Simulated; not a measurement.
# Run report: TiO2, geometry relaxation (part 3 of 3)

TiO2 (slab, 12 atoms in the cell); DFT PBEsol, scalar-relativistic, plane waves, PAW, no spin polarisation; cutoff 420 eV, 9×6×1 k-mesh, Gaussian smearing of 0.05 eV. The structure derives from an entry of the Crystallography Open Database. The input holds or restrains some coordinates. It belongs to a series of runs on one base structure; here: clean slab, lower half held.

Geometry of the input (Å; fractional positions):
```
2.9390  0.0000  0.0000
0.0000  4.5912  0.0000
0.0000  0.0000  25.6826
O  0.5000  0.1956  0.3310
Ti 0.0000  0.0000  0.3659
O  0.5000  0.8044  0.4009
O  0.0000  0.3044  0.4203
Ti 0.5000  0.5000  0.4553
O  0.0000  0.6956  0.4903
O  0.5000  0.1956  0.5097
Ti 0.0000  0.0000  0.5447
O  0.5000  0.8044  0.5797
O  0.0000  0.3044  0.5991
Ti 0.5000  0.5000  0.6341
O  0.0000  0.6956  0.6690
```

Output, continued:
```
  k-point 0: bands = ["-58.0079", "-57.9825", "-57.7754", "-57.5073", "-34.4323", "-34.4200", "-34.3268", "-34.3127", "-34.2386", "-34.2325", "-34.2181", "-34.0974", "-34.0367", "-33.8878", "-33.8859", "-33.6779", "-19.4518", "-18.9208", "-18.3631", "-18.3016", "-17.9767", "-17.7287", "-17.2445", "-16.7890", "-7.0064", "-6.6928", "-6.1789", "-5.9993", "-5.8419", "-5.3862", "-5.2235", "-5.0989", "-4.8200", "-4.8011", "-4.4677", "-4.3192", "-3.6539", "-3.4039", "-3.2773", "-3.0252", "-2.8887", "-2.6884", "-2.6867", "-2.4698", "-2.0888", "-1.9679", "-1.8742", "-1.6944", "0.6123", "0.8346", "1.2345", "1.2615", "1.3201", "1.4551", "1.4835", "1.8443", "2.2766", "2.3096", "2.5356", "2.6993"]
  k-point 1: bands = ["-58.0077", "-57.9827", "-57.7754", "-57.5073", "-34.4340", "-34.4221", "-34.3266", "-34.3127", "-34.2377", "-34.2319", "-34.2189", "-34.0971", "-34.0364", "-33.8878", "-33.8860", "-33.6779", "-19.3783", "-18.9083", "-18.3849", "-18.3218", "-17.9959", "-17.7554", "-17.2526", "-16.7957", "-6.9674", "-6.7147", "-6.0782", "-5.9504", "-5.8204", "-5.3941", "-5.2324", "-5.0427", "-4.8217", "-4.8102", "-4.4167", "-4.2374", "-3.6838", "-3.3691", "-3.3156", "-3.0621", "-2.9304", "-2.8015", "-2.6333", "-2.5241", "-2.2599", "-1.9908", "-1.9730", "-1.8228", "0.6504", "0.7948", "1.2434", "1.3207", "1.3929", "1.4567", "1.5012", "1.9383", "2.2687", "2.2748", "2.5581", "2.7256"]
  k-point 2: bands = ["-58.0073", "-57.9830", "-57.7755", "-57.5073", "-34.4373", "-34.4259", "-34.3265", "-34.3127", "-34.2355", "-34.2308", "-34.2208", "-34.0965", "-34.0357", "-33.8878", "-33.8861", "-33.6780", "-19.1889", "-18.8806", "-18.4696", "-18.3872", "-18.0433", "-17.7762", "-17.2705", "-16.8096", "-6.9198", "-6.7512", "-6.0177", "-5.8932", "-5.4492", "-5.4108", "-5.2504", "-4.8352", "-4.8153", "-4.8037", "-4.3510", "-4.1537", "-3.7905", "-3.5075", "-3.3124", "-3.2456", "-3.0155", "-2.9463", "-2.6977", "-2.5848", "-2.4286", "-2.1652", "-2.0332", "-2.0171", "0.6756", "0.7589", "1.2573", "1.3566", "1.4219", "1.5227", "1.7739", "2.0982", "2.1703", "2.3005", "2.5569", "2.7246"]
  k-point 19: bands = ["-57.9630", "-57.9390", "-57.7320", "-57.4606", "-34.7157", "-34.7036", "-34.3779", "-34.2998", "-34.2946", "-34.2852", "-34.2766", "-34.2062", "-34.1944", "-33.9946", "-33.9936", "-33.7852", "-18.5811", "-18.3821", "-18.1952", "-18.0343", "-17.9635", "-17.7343", "-17.2728", "-16.7261", "-6.4684", "-6.4381", "-6.1449", "-6.0201", "-5.6666", "-5.5634", "-5.4157", "-5.2388", "-4.7987", "-4.6684", "-4.2802", "-4.1884", "-3.9621", "-3.8297", "-3.4142", "-3.3378", "-3.0646", "-2.8041", "-2.7471", "-2.4607", "-2.4219", "-2.3434", "-2.2596", "-2.0154", "0.7621", "0.8169", "1.2470", "1.6812", "1.7631", "1.8128", "2.0549", "2.0932", "2.1634", "2.2354", "2.4070", "2.5792"]
--- Relaxed structure (8 steps of the walk, 8 accepted, 0 SCFs on fresh bases) ---
  F+E_penalty+E_count = -14397.13910310 eV   max|allowed force component| = 7.869e-3 eV/Å
  atoms:
    - { symbol: O, position: [0.5, 0.1955612559, 0.330963225] }
    - { symbol: Ti, position: [0.0, 0.0, 0.3659234603] }
    - { symbol: O, position: [0.5, 0.8044387441000002, 0.40088369560000003] }
    - { symbol: O, position: [0.0, 0.3044387441, 0.4203475848] }
    - { symbol: Ti, position: [0.5, 0.5, 0.4553078201] }
    - { symbol: O, position: [0.0, 0.6955612559, 0.49026805540000007] }
    - { symbol: O, position: [0.5, 0.1927912846354504, 0.5112034943656193] }
    - { symbol: Ti, position: [0.0, 0.010397476437408983, 0.546001998213755] }
    - { symbol: O, position: [0.5, 0.7861443031522878, 0.5797695725315286] }
    - { symbol: O, position: [0.0, 0.2639902788210689, 0.6023536658613836] }
    - { symbol: Ti, position: [0.5, 0.521818712566027, 0.6331841411230019] }
    - { symbol: O, position: [0.0, 0.6278350139388233, 0.6715123297335029] }
```

Trajectory as extended XYZ (Å, eV, eV/Å), 8 frames, from step=1 to step=8:
```
12
Lattice="2.9390 0.0000 0.0000 0.0000 4.5912 0.0000 0.0000 0.0000 25.6826" Properties=species:S:1:pos:R:3:forces:R:3 step=1 energy=-14396.47043
O     1.4695    0.8979    8.5000    0.0000  -2.2741   1.0182
Ti    0.0000    0.0000    9.3979    0.0000   3.8367  -0.5433
O     1.4695    3.6934   10.2957    0.0000  -1.1018  -0.0484
O     0.0000    1.3978   10.7956    0.0000  -0.4918  -0.3714
Ti    1.4695    2.2956   11.6935    0.0000   0.1724  -0.0371
O     0.0000    3.1935   12.5914    0.0000  -0.1405  -0.1359
O     1.4695    0.8979   13.0912    0.0000  -0.1404   0.1359
Ti    0.0000    0.0000   13.9891    0.0000   0.1724   0.0370
O     1.4695    3.6934   14.8870    0.0000  -0.4918   0.3714
O     0.0000    1.3978   15.3869    0.0000  -1.1017   0.0485
Ti    1.4695    2.2956   16.2847    0.0000   3.8367   0.5432
O     0.0000    3.1935   17.1826    0.0000  -2.2741  -1.0183
12
Lattice="2.9390 0.0000 0.0000 0.0000 4.5912 0.0000 0.0000 0.0000 25.6826" Properties=species:S:1:pos:R:3:forces:R:3 step=2 energy=-14396.86978
O     1.4695    0.8979    8.5000    0.0000  -2.2736   1.0184
Ti    0.0000    0.0000    9.3979    0.0000   3.8341  -0.5453
O     1.4695    3.6934   10.2957    0.0000  -1.1049  -0.0443
O     0.0000    1.3978   10.7956    0.0000  -0.5087  -0.3655
Ti    1.4695    2.2956   11.6935    0.0000   0.1951  -0.0098
O     0.0000    3.1935   12.5914    0.0000  -0.1797  -0.1536
O     1.4695    0.9001   13.0991    0.0000  -0.0637   0.0712
Ti    0.0000    0.0022   13.9913    0.0000   0.6128   0.2255
O     1.4695    3.6966   14.8795    0.0000  -0.6459   0.5259
O     0.0000    1.3437   15.4411    0.0000  -1.0492  -0.4442
Ti    1.4695    2.3480   16.2711    0.0000   2.3487   0.6407
O     0.0000    3.0380   17.2507    0.0000  -1.1667  -0.9184
12
Lattice="2.9390 0.0000 0.0000 0.0000 4.5912 0.0000 0.0000 0.0000 25.6826" Properties=species:S:1:pos:R:3:forces:R:3 step=3 energy=-14397.04442
O     1.4695    0.8979    8.5000    0.0000  -2.2817   1.0303
Ti    0.0000    0.0000    9.3979    0.0000   3.8289  -0.5410
O     1.4695    3.6934   10.2957    0.0000  -1.1857   0.0005
O     0.0000    1.3978   10.7956    0.0000  -0.6822  -0.2828
Ti    1.4695    2.2956   11.6935    0.0000   0.6044   0.5133
O     0.0000    3.1935   12.5914    0.0000  -0.2666  -0.0376
O     1.4695    0.9025   13.2106    0.0000   0.0320  -0.4888
Ti    0.0000    0.0464   14.0838    0.0000   0.3279  -0.2596
O     1.4695    3.6933   14.9978    0.0000  -0.7103   0.3030
O     0.0000    1.2954   15.4778    0.0000   0.1889   0.6249
Ti    1.4695    2.4129   16.3609    0.0000   0.7036  -0.6105
O     0.0000    2.9816   17.3265    0.0000  -0.5574  -0.2537
12
Lattice="2.9390 0.0000 0.0000 0.0000 4.5912 0.0000 0.0000 0.0000 25.6826" Properties=species:S:1:pos:R:3:forces:R:3 step=4 energy=-14397.11603
O     1.4695    0.8979    8.5000    0.0000  -2.2785   1.0249
Ti    0.0000    0.0000    9.3979    0.0000   3.8355  -0.5465
O     1.4695    3.6934   10.2957    0.0000  -1.1463  -0.0265
O     0.0000    1.3978   10.7956    0.0000  -0.6066  -0.3582
Ti    1.4695    2.2956   11.6935    0.0000   0.6248   0.0545
O     0.0000    3.1935   12.5914    0.0000  -0.3820  -0.2701
O     1.4695    0.8946   13.1209    0.0000  -0.0655  -0.0532
Ti    0.0000    0.0546   14.0055    0.0000   0.0016   0.1585
O     1.4695    3.6232   14.8958    0.0000   0.4461  -0.6188
O     0.0000    1.2265   15.4358    0.0000  -0.2875  -0.2818
Ti    1.4695    2.3988   16.2130    0.0000  -0.3576   0.6782
O     0.0000    2.8509   17.2027    0.0000   0.2153   0.2437
12
Lattice="2.9390 0.0000 0.0000 0.0000 4.5912 0.0000 0.0000 0.0000 25.6826" Properties=species:S:1:pos:R:3:forces:R:3 step=5 energy=-14397.12939
O     1.4695    0.8979    8.5000    0.0000  -2.2789   1.0243
Ti    0.0000    0.0000    9.3979    0.0000   3.8362  -0.5408
O     1.4695    3.6934   10.2957    0.0000  -1.1478  -0.0313
O     0.0000    1.3978   10.7956    0.0000  -0.5924  -0.3658
Ti    1.4695    2.2956   11.6935    0.0000   0.6726  -0.0070
O     0.0000    3.1935   12.5914    0.0000  -0.3474  -0.1937
O     1.4695    0.8832   13.1050    0.0000  -0.1206   0.2791
Ti    0.0000    0.0576   14.0212    0.0000  -0.0472  -0.4934
O     1.4695    3.6100   14.8636    0.0000  -0.0979   0.3579
O     0.0000    1.2267   15.4531    0.0000   0.1683   0.3071
Ti    1.4695    2.4173   16.2613    0.0000  -0.0620  -0.3854
O     0.0000    2.9044   17.2399    0.0000   0.0176   0.0476
12
Lattice="2.9390 0.0000 0.0000 0.0000 4.5912 0.0000 0.0000 0.0000 25.6826" Properties=species:S:1:pos:R:3:forces:R:3 step=6 energy=-14397.13898
O     1.4695    0.8979    8.5000    0.0000  -2.2802   1.0264
Ti    0.0000    0.0000    9.3979    0.0000   3.8364  -0.5438
O     1.4695    3.6934   10.2957    0.0000  -1.1586  -0.0198
O     0.0000    1.3978   10.7956    0.0000  -0.6077  -0.3495
Ti    1.4695    2.2956   11.6935    0.0000   0.5968   0.1293
O     0.0000    3.1935   12.5914    0.0000  -0.4051  -0.2510
O     1.4695    0.8831   13.1266    0.0000   0.0051   0.0082
Ti    0.0000    0.0461   14.0213    0.0000   0.0187   0.0383
O     1.4695    3.6105   14.8930    0.0000  -0.0115  -0.0198
O     0.0000    1.2111   15.4693    0.0000   0.0057  -0.0018
Ti    1.4695    2.3942   16.2631    0.0000   0.0052  -0.0063
O     0.0000    2.8798   17.2485    0.0000  -0.0033  -0.0104
12
Lattice="2.9390 0.0000 0.0000 0.0000 4.5912 0.0000 0.0000 0.0000 25.6826" Properties=species:S:1:pos:R:3:forces:R:3 step=7 energy=-14397.13898
O     1.4695    0.8979    8.5000    0.0000  -2.2802   1.0262
Ti    0.0000    0.0000    9.3979    0.0000   3.8365  -0.5434
O     1.4695    3.6934   10.2957    0.0000  -1.1585  -0.0200
O     0.0000    1.3978   10.7956    0.0000  -0.6078  -0.3496
Ti    1.4695    2.2956   11.6935    0.0000   0.5968   0.1293
O     0.0000    3.1935   12.5914    0.0000  -0.4048  -0.2506
O     1.4695    0.8831   13.1266    0.0000   0.0047   0.0086
Ti    0.0000    0.0461   14.0213    0.0000   0.0185   0.0373
O     1.4695    3.6105   14.8930    0.0000  -0.0124  -0.0192
O     0.0000    1.2111   15.4693    0.0000   0.0064  -0.0011
Ti    1.4695    2.3942   16.2631    0.0000   0.0042  -0.0072
O     0.0000    2.8798   17.2485    0.0000  -0.0033  -0.0102
12
Lattice="2.9390 0.0000 0.0000 0.0000 4.5912 0.0000 0.0000 0.0000 25.6826" Properties=species:S:1:pos:R:3:forces:R:3 step=8 energy=-14397.13910
O     1.4695    0.8979    8.5000    0.0000  -2.2801   1.0262
Ti    0.0000    0.0000    9.3979    0.0000   3.8358  -0.5435
O     1.4695    3.6934   10.2957    0.0000  -1.1582  -0.0204
O     0.0000    1.3978   10.7956    0.0000  -0.6116  -0.3471
Ti    1.4695    2.2956   11.6935    0.0000   0.6101   0.1335
O     0.0000    3.1935   12.5914    0.0000  -0.3945  -0.2515
O     1.4695    0.8852   13.1290    0.0000  -0.0020   0.0002
Ti    0.0000    0.0477   14.0228    0.0000   0.0046  -0.0021
O     1.4695    3.6094   14.8900    0.0000  -0.0050  -0.0007
O     0.0000    1.2120   15.4700    0.0000  -0.0026   0.0079
Ti    1.4695    2.3958   16.2618    0.0000   0.0011  -0.0029
O     0.0000    2.8825   17.2462    0.0000   0.0025   0.0005
```

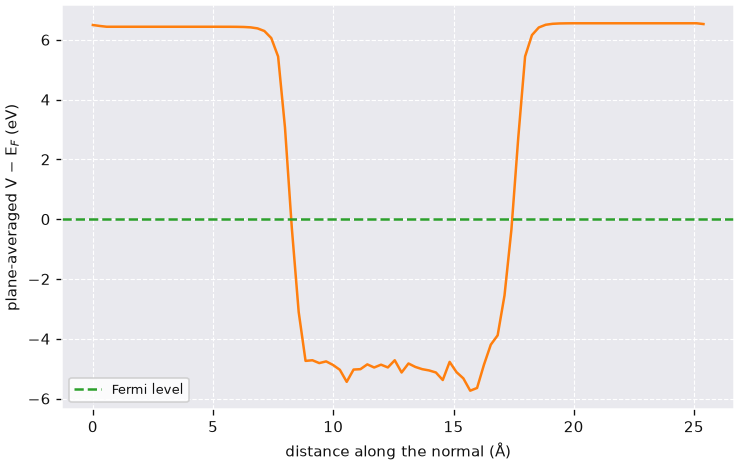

Plane average of the electrostatic potential energy of an electron across the cell, from the Fermi level. The vacuum level lies 6.55 eV above the Fermi level on the upper side and 6.44 eV on the lower.

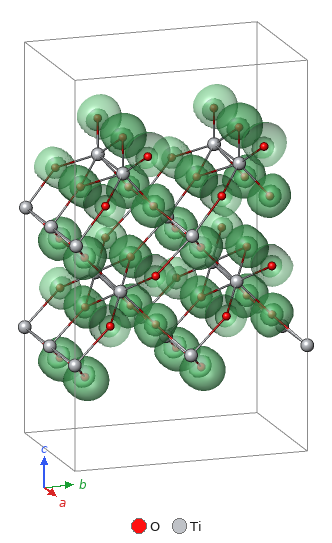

Isosurface of the ELF at 0.75 (green), seen slightly off an axis. Only the valence region is drawn (cores and ρ < 0.01 e/Å³ removed). Sticks mark near contacts. Along the contacts the grid gives the following. Ti–O (1.83 Å): the ELF is about 0.25 at the midpoint. Ti–Ti (2.94 Å): the ELF is about 0.15 at the midpoint. In a PAW calculation such maps are meaningful between the atoms, not at the nuclei.

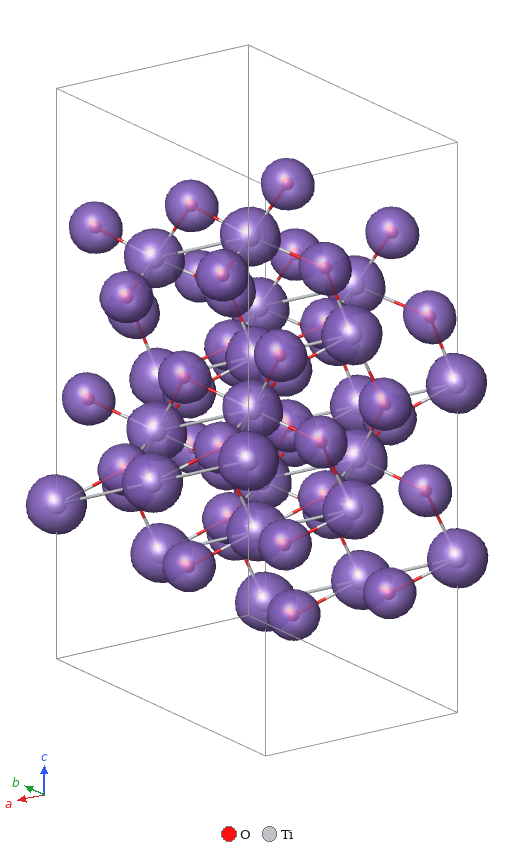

Isosurface of the valence pseudo-density at 1.5 e/Å³ (purple), seen at an oblique angle. Sticks mark near contacts. At this value the density breaks into separate islands; it holds about 65 % of the electrons treated as valence (semicore included). It is pinched off along the Ti–O (1.83 Å), Ti–Ti (2.94 Å), Ti–O (1.91 Å) and Ti–O (1.98 Å) contacts. On the grid the lowest density along these lines, outside the cores, is 0.97 e/Å³ (Ti–O, 1.83 Å), 0.27 e/Å³ (Ti–Ti, 2.94 Å), 0.8 e/Å³ (Ti–O, 1.91 Å) and 0.68 e/Å³ (Ti–O, 1.98 Å).

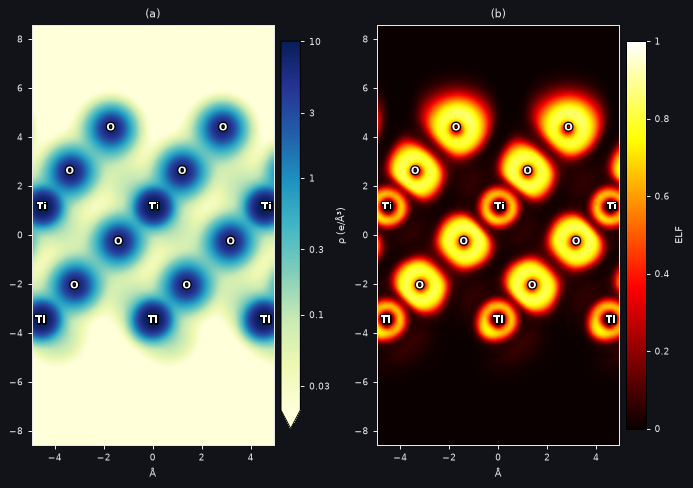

(a) valence pseudo-density; (b) ELF on the (100) plane of the calculation cell, a cut from vacuum to vacuum. Atoms in the plane: Ti and O. Ti–O (1.86 Å): ρ at the midpoint is about 0.93 e/Å³; the ELF is about 0.25 at the midpoint. Ti–O (1.98 Å): ρ at the midpoint is about 0.67 e/Å³; the ELF is about 0.25 at the midpoint. Ti–O (2.03 Å): the density is about 0.57 e/Å³ at the midpoint; the ELF is about 0.15 at the midpoint. The density dies away to nearly zero in the vacuum. The strong features right at Ti lie inside the PAW spheres (semicore, d or f shells) and say nothing about bonding.

Summary:

| quantity | value |
| --- | --- |
| outcome | converged under the restraints of the input |
| electrons treated | 96 |
| free energy | −14397.1391 eV |
| vacuum level above the Fermi level, top face | 6.55 eV |
| vacuum level above the Fermi level, bottom face | 6.44 eV |
| Fermi energy | −0.541 eV |
| gap on the k-point mesh | 2.31 eV |
| final volume | 346.55 Å³ |
| vacuum level above the Fermi level (upper face) | 6.55 eV |
| largest force (length of the vector) at the end, held atoms and coordinates included | 3.874 eV/Å |
| hardware | 2 threads of Intel Xeon @ 2.50GHz (Skylake/Cascade Lake), 189 GiB of memory available, shared host |
| wall time | 5.7 min (CPU time 11 min) |
| peak memory | 0.76 GiB |

Remarks:

The program warns: the exchange-correlation potential is rough where the density is thin.
